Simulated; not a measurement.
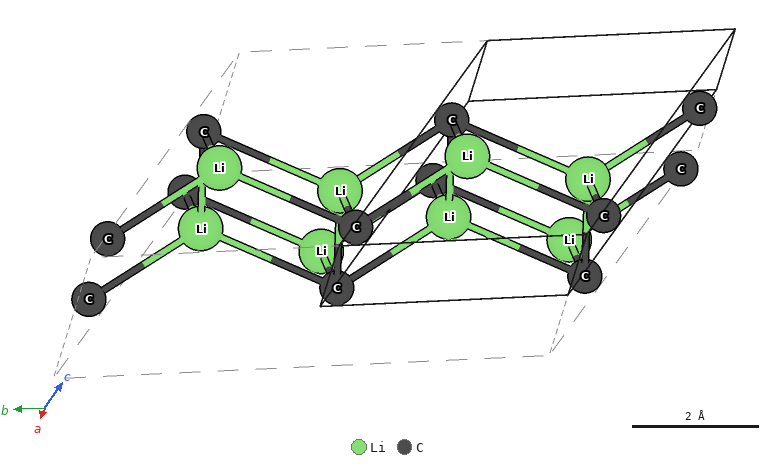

Figure: ball-and-stick view from a general direction. The drawing covers 2×2×1 cells, and the solid lines enclose one simulation cell.

The calculation's input:
```yaml
crystal:
  lattice:
    - [-1.8054010321, 2.4109783716, 2.678873681]
    - [1.8054010321, -2.4109783716, 2.678873681]
    - [1.8054010321, 2.4109783716, -2.678873681]
  atoms:
    - { symbol: Li, position: [0.7387457959, 0.2387457959, 0.5] }
    - { symbol: Li, position: [0.2612542041, 0.7612542041, 0.5] }
    - { symbol: C, position: [0.8704487761, 0.0, 0.8704487761] }
    - { symbol: C, position: [0.1295512239, 0.0, 0.1295512239] }
kpoints:
  mp_grid: { grid: [8, 8, 8] }
hamiltonian:
  xc: r2scan
scf:
  occupations: { method: fixed }
dielectric: {}
```
Run as:
```sh
dft run input.yaml --threads 2 --pin off --max-ram 2211MiB --backend cpu --events-out ev --progress --plain --runs-dir out
```

Results below were computed with DFT, r2SCAN, plane waves, PAW; the settings were an energy cutoff of 500 eV, the zone sampled with 8×8×8 points, no spin polarisation.

> Is it a metal or an insulator at this level of theory?

An insulator at this level, with a gap of 3.76 eV, indirect; the smallest direct gap is 3.98 eV.

> How strongly do the electrons screen (ε∞)?

ε∞ averages 3.1.

The model was built from a structure listed in the Materials Project. Earlier steps of the study may have refined or changed the cell and positions. It was the input of a calculation with the program.

A run of the calculation behind this (4 atoms in its input) took 2.7 min on 2 threads of Arm Neoverse N1, with a peak memory of 1.1 GiB. The host was shared with other jobs. The program was a development build.
